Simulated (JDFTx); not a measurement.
# Si2W (I4/mmm) in JDFTx: reference runs

Aim: a first look at Si2W with PBE, on the cell as given.

All numbers are computed with JDFTx 1.7.0 (patched build); they aren't measurements. Logs are shortened: lines on timing, memory, paths and dates and some standing lists are left out, and cuts for length are marked. The log counts tension as positive stress, the text compression.

### Step 1. The crystal as given

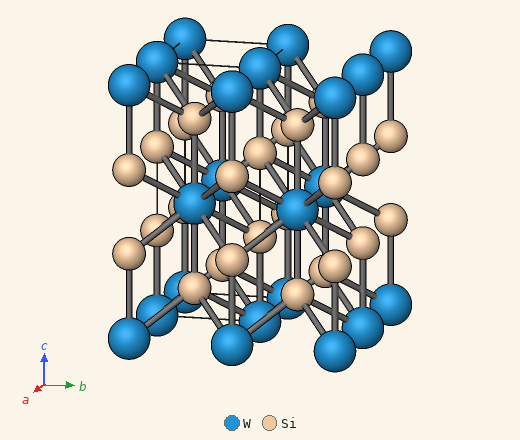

The structure, seen slightly off an axis (tungsten blue, silicon light orange).

### Step 2. Single point, PBE

Si2W.in

```
lattice \
   -3.0366009097     3.0366009097     3.0366009097 \
    3.0366009097    -3.0366009097     3.0366009097 \
    7.3981832916     7.3981832916    -7.3981832916
coords-type Lattice
ion W      0.0000000000     0.0000000000     0.0000000000 1
ion Si     0.6653000000     0.6653000000     0.0000000000 1
ion Si     0.3347000000     0.3347000000     0.0000000000 1

ion-species pseudo/W.upf
ion-species pseudo/Si.upf
elec-cutoff 37 296
elec-ex-corr gga-PBE
kpoint-folding 12 12 12
elec-smearing Fermi 0.0018374661
elec-n-bands 17
electronic-SCF nIterations 100 energyDiffThreshold 1e-09
electronic-minimize nIterations 30 energyDiffThreshold 1e-7
converge-empty-states yes
forces-output-coords Cartesian

dump-name run.$VAR
dump End Ecomponents EigStats BandEigs Kpoints Forces Stress
```

Potentials or basis: PseudoDojo-SR-PBE-0.5-standard.

Run with:

```
$ jdftx -c 1 -i Si2W.in -o Si2W.out
```

Output:

```text
*************** JDFTx 1.7.0 (patched build) ***************

Input parsed successfully to the following command list (including defaults):
[... the input with its defaults ...]

---------- Setting up symmetries ----------

Non-trivial transmission matrix:
[   1   0   0  ]
[   0   1   0  ]
[   1   1   1  ]
with reduced lattice vectors:
[      0.000000      6.073202      3.036601  ]
[      6.073202      0.000000      3.036601  ]
[      0.000000      0.000000     -7.398183  ]

Found 16 point-group symmetries of the bravais lattice
Found 16 space-group symmetries with basis
Applied RMS atom displacement 0 bohrs to make symmetries exact.

---------- Initializing the Grid ----------
R =
[      -3.0366       3.0366       3.0366  ]
[       3.0366      -3.0366       3.0366  ]
[      7.39818      7.39818     -7.39818  ]
unit cell volume = 272.873
G =
[ -3.2612e-18    1.03458   0.424644  ]
[    1.03458 -3.2612e-18   0.424644  ]
[    1.03458    1.03458 1.42395e-17  ]
Minimum fftbox size, Smin = [  68  68  68  ]
Chosen fftbox size, S = [  70  70  70  ]

---------- Initializing tighter grid for wavefunction operations ----------
R =
[      -3.0366       3.0366       3.0366  ]
[       3.0366      -3.0366       3.0366  ]
[      7.39818      7.39818     -7.39818  ]
unit cell volume = 272.873
G =
[ -3.2612e-18    1.03458   0.424644  ]
[    1.03458 -3.2612e-18   0.424644  ]
[    1.03458    1.03458 1.42395e-17  ]
Minimum fftbox size, Smin = [  48  48  48  ]
Chosen fftbox size, S = [  48  48  48  ]

---------- Exchange Correlation functional ----------
Initalized PBE GGA exchange.
Initalized PBE GGA correlation.

---------- Setting up pseudopotentials ----------
Width of ionic core gaussian charges (only for fluid interactions / plotting) set to 0

Reading pseudopotential file 'pseudo/W.upf':
  'W' pseudopotential, 'PBE' functional
  Generated using ONCVPSP code by D. R. Hamann
  14 valence electrons, 4 orbitals, 8 projectors, 1001 radial grid points, with lMax = 3
    5S    l: 0   occupation:  2.0   eigenvalue: -2.905892
    5P    l: 1   occupation:  6.0   eigenvalue: -1.587650
    5D    l: 2   occupation:  4.0   eigenvalue: -0.164649
    6S    l: 0   occupation:  2.0   eigenvalue: -0.209951
  Core radius for overlap checks: 2.00 bohrs.

Reading pseudopotential file 'pseudo/Si.upf':
  'Si' pseudopotential, 'PBE' functional
  Generated using ONCVPSP code by D. R. Hamann
  4 valence electrons, 2 orbitals, 6 projectors, 1001 radial grid points, with lMax = 2
    3S    l: 0   occupation:  2.0   eigenvalue: -0.397365
    3P    l: 1   occupation:  2.0   eigenvalue: -0.149981
  Core radius for overlap checks: 1.86 bohrs.

Initialized 2 species with 3 total atoms.

Folded 1 k-points by 12x12x12 to 1728 k-points.

---------- Setting up k-points, bands, fillings ----------
Reduced to 163 k-points under symmetry.
Computing the number of bands and number of electrons
Calculating initial fillings.
nElectrons:  22.000000   nBands: 17   nStates: 163

----- Setting up reduced wavefunction bases (one per k-point) -----
average nbasis = 2933.259 , ideal nbasis = 2933.304

---------- Setting up ewald sum ----------
Optimum gaussian width for ewald sums = 2.202084 bohr.
Real space sum over 1573 unit cells with max indices [  5  5  6  ]
Reciprocal space sum over 3375 terms with max indices [  7  7  7  ]

---------- Allocating electronic variables ----------
Initializing wave functions:  linear combination of atomic orbitals
W pseudo-atom occupations:   s ( 2 2 )  p ( 6 )  d ( 4 )
Si pseudo-atom occupations:   s ( 2 )  p ( 2 )
	FillingsUpdate:  mu: +0.672041595  nElectrons: 22.000000
LCAOMinimize: Iter:   0  F: -76.8070436135990491  |grad|_K:  9.904e-04  alpha:  1.000e+00
	FillingsUpdate:  mu: +0.649164412  nElectrons: 22.000000
LCAOMinimize: Iter:   1  F: -76.8150818906049864  |grad|_K:  5.236e-05  alpha:  2.778e-01  linmin: -4.443e-02  cgtest:  1.179e-01
LCAOMinimize: Encountered beta<0, resetting CG.
	FillingsUpdate:  mu: +0.648813441  nElectrons: 22.000000
LCAOMinimize: Iter:   2  F: -76.8151420412977330  |grad|_K:  6.083e-06  alpha:  7.541e-01  linmin:  7.295e-02  cgtest: -1.779e-01
	FillingsUpdate:  mu: +0.648994158  nElectrons: 22.000000
LCAOMinimize: Iter:   3  F: -76.8151424429974270  |grad|_K:  2.959e-06  alpha:  3.900e-01  linmin: -6.951e-05  cgtest:  1.144e-01
	FillingsUpdate:  mu: +0.648943697  nElectrons: 22.000000
LCAOMinimize: Iter:   4  F: -76.8151425981140079  |grad|_K:  3.714e-07  alpha:  6.020e-01  linmin: -7.191e-04  cgtest: -8.910e-02
LCAOMinimize: Converged (|Delta F|<1.000000e-06 for 2 iters).

-------- Electronic minimization -----------
Will mix electronic density at each iteration.
	FillingsUpdate:  mu: +0.648943697  nElectrons: 22.000000
	FillingsUpdate:  mu: +0.627581153  nElectrons: 22.000000
SCF: Cycle:  0   F: -76.965388649881987   dF: -1.502e-01   |Residual|: 1.006e-01   |deigs|: 3.314e-02
	FillingsUpdate:  mu: +0.615937979  nElectrons: 22.000000
SCF: Cycle:  1   F: -76.978540757421328   dF: -1.315e-02   |Residual|: 3.931e-02   |deigs|: 2.106e-02
	FillingsUpdate:  mu: +0.615918715  nElectrons: 22.000000
SCF: Cycle:  2   F: -76.979406462073428   dF: -8.657e-04   |Residual|: 1.758e-02   |deigs|: 2.078e-03
	FillingsUpdate:  mu: +0.615240449  nElectrons: 22.000000
SCF: Cycle:  3   F: -76.979506039684651   dF: -9.958e-05   |Residual|: 2.800e-03   |deigs|: 1.751e-03
	FillingsUpdate:  mu: +0.615178569  nElectrons: 22.000000
SCF: Cycle:  4   F: -76.979511580095803   dF: -5.540e-06   |Residual|: 3.698e-04   |deigs|: 5.388e-04
	FillingsUpdate:  mu: +0.615192057  nElectrons: 22.000000
SCF: Cycle:  5   F: -76.979512462748190   dF: -8.827e-07   |Residual|: 1.181e-04   |deigs|: 2.298e-04
	FillingsUpdate:  mu: +0.615197355  nElectrons: 22.000000
SCF: Cycle:  6   F: -76.979512790385684   dF: -3.276e-07   |Residual|: 3.204e-05   |deigs|: 3.751e-04
	FillingsUpdate:  mu: +0.615196939  nElectrons: 22.000000
SCF: Cycle:  7   F: -76.979512890058430   dF: -9.967e-08   |Residual|: 2.127e-05   |deigs|: 1.922e-04
	FillingsUpdate:  mu: +0.615199668  nElectrons: 22.000000
SCF: Cycle:  8   F: -76.979512927374785   dF: -3.732e-08   |Residual|: 6.735e-06   |deigs|: 1.211e-04
	FillingsUpdate:  mu: +0.615199258  nElectrons: 22.000000
SCF: Cycle:  9   F: -76.979512939623220   dF: -1.225e-08   |Residual|: 2.091e-06   |deigs|: 8.492e-05
	FillingsUpdate:  mu: +0.615199167  nElectrons: 22.000000
SCF: Cycle: 10   F: -76.979512944450107   dF: -4.827e-09   |Residual|: 4.394e-06   |deigs|: 1.302e-04
	FillingsUpdate:  mu: +0.615199845  nElectrons: 22.000000
SCF: Cycle: 11   F: -76.979512945955292   dF: -1.505e-09   |Residual|: 2.190e-06   |deigs|: 6.447e-05
	FillingsUpdate:  mu: +0.615199531  nElectrons: 22.000000
SCF: Cycle: 12   F: -76.979512946596259   dF: -6.410e-10   |Residual|: 2.154e-06   |deigs|: 5.699e-05
	FillingsUpdate:  mu: +0.615199328  nElectrons: 22.000000
SCF: Cycle: 13   F: -76.979512946763833   dF: -1.676e-10   |Residual|: 5.465e-06   |deigs|: 3.821e-05
SCF: Converged (|Delta E|<1.000000e-09 for 2 iters).

Setting wave functions to eigenvectors of Hamiltonian
Converging empty states (this may take a while): |deigs|: 4.478e-04

# Stress tensor in Cartesian coordinates [Eh/a0^3]:
[ -0.000106762            0            0  ]
[            0 -0.000106762            0  ]
[            0            0 -0.000126259  ]

# Ionic positions in lattice coordinates:
ion W   0.000000000000000   0.000000000000000   0.000000000000000 1
ion Si   0.665300000000000   0.665300000000000   0.000000000000000 1
ion Si   0.334700000000000   0.334700000000000   0.000000000000000 1

# Forces in Cartesian coordinates:
force W   0.000000000000000  -0.000000000000000  -0.000000000000000 1
force Si   0.000000000000000   0.000000000000000   0.001513615953185 1
force Si   0.000000000000000   0.000000000000000  -0.001513615953185 1

# Energy components:
   Eewald =      -62.6385811287967655
       EH =       13.7742327478617899
     Eloc =      -53.0602304285658022
      Enl =       13.6401400519884781
      Exc =      -19.8549956291168712
 Exc_core =        7.3729315684027359
       KE =       23.7870613983153447
-------------------------------------
     Etot =      -76.9794414199110975
       TS =        0.0000715268527332
-------------------------------------
        F =      -76.9795129467638333

IonicMinimize: Iter:   0  F: -76.979512946763833  |grad|_K:  7.135e-04
IonicMinimize: None of the convergence criteria satisfied after 0 iterations.

#--- Lowdin population analysis ---
# oxidation-state W +0.046
# oxidation-state Si +0.089 +0.089

Dumping 'run.eigStats' ...
	eMin: -2.100289 at state 0 ( [ +0.000000 +0.000000 +0.000000 ] spin 0 )
	HOMO: +0.613211 at state 150 ( [ +0.333333 +0.416667 -0.416667 ] spin 0 )
	mu  : +0.615201
	LUMO: +0.615749 at state 152 ( [ +0.333333 +0.500000 -0.416667 ] spin 0 )
	eMax: +0.914713 at state 158 ( [ +0.416667 +0.416667 -0.416667 ] spin 0 )
	HOMO-LUMO gap: +0.002538
	Optical gap  : +0.015279 at state 152 ( [ +0.333333 +0.500000 -0.416667 ] spin 0 )
Done!
```

Wall time 13 min (1 thread of Arm Neoverse V1, shared host); peak memory 0.7 GiB.

What came out:

* Free energy: -2094.7193 eV
* Pressure: 3.3 GPa
* Largest force: 0.078 eV/Å
* Band gap on the k mesh: none (metal or under the smearing width)

Forces in eV/Å, atoms in the order of the input:
```
W    0.000  0.000  0.000
Si   0.000  0.000  0.078
Si   0.000  0.000 -0.078
```

Stress tensor (GPa, compression positive):
```
3.14 0.00 0.00
0.00 3.14 0.00
0.00 0.00 3.71
```

The run has no spin-orbit coupling, so splittings on W are missing.
